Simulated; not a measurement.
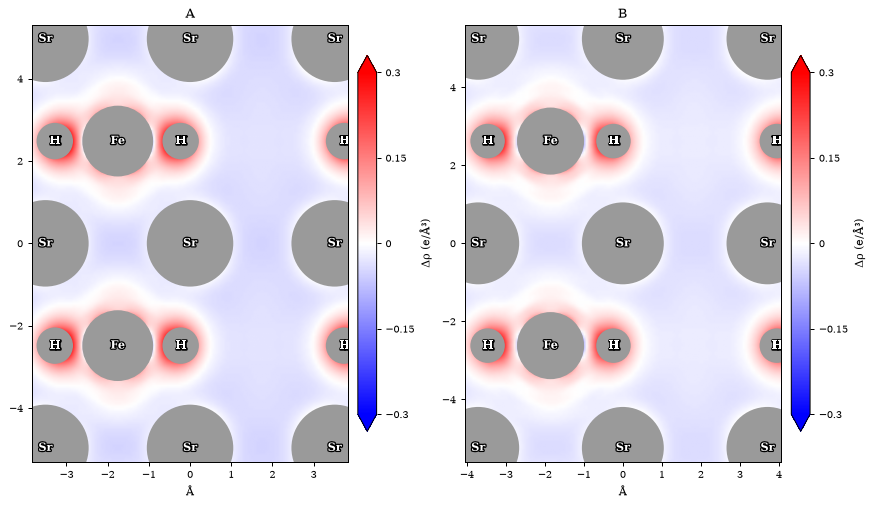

Sr2FeH6: deformation density on the (101) plane of the conventional cell at two volumes, with the same fractional coordinates and one colour scale. Grey discs cover the cores.

Space group Fm-3m; computed without spin polarisation. The cell comes from a database of computed structures, not from a measurement.

Theory: DFT r2SCAN, scalar-relativistic, plane waves, PAW.

How do the two volumes compare, and how does the bonding charge respond?

Answer. B is the larger cell: A has 85 % of the volume of B.
The pressure is 0 GPa in B and 15 GPa in A.
Bader charges in B: Sr +1.49, Fe +0.40 and H −0.56 e; in A: Sr +1.44, Fe +0.35 and H −0.54 e.
The rearranged charge is 0.20 e an atom in B and 0.20 e in A.
The scaled cell isn't relaxed: forces reach 0.8 eV/Å.

Of two timed runs behind this (inputs of 9 atoms), the shorter took 67 s of wall time and the longer 71 s, on 2 threads of Arm Neoverse N1. The hosts were shared with other jobs. The program was a development build.
